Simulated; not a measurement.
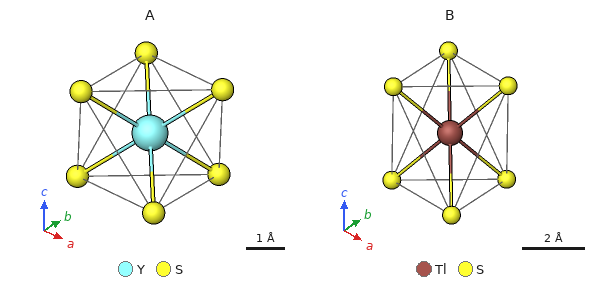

Coordination polyhedra in YTlS₂ (R-3m). Shape measures S are computed against regular polyhedra or, for capped shapes, the nearer of the equal-edge and equal-bond forms. Origin: the geometry relaxed at a target pressure of 15 GPa with DFT PBE, scalar-relativistic, plane waves, PAW.

> Name each polyhedron.

A. YS6: an essentially ideal octahedron (coordination number 6, S = 0.00; next best trigonal prism, S = 16.7); mean bond 2.64 Å.
B. TlS6: a clearly distorted octahedron (coordination number 6, S = 1.98; next best trigonal prism, S = 14.4); mean bond 2.96 Å.

Run time: the run behind this (4 atoms in its input) took 23 s of wall time on one thread (processor not recorded). The program was a development build.
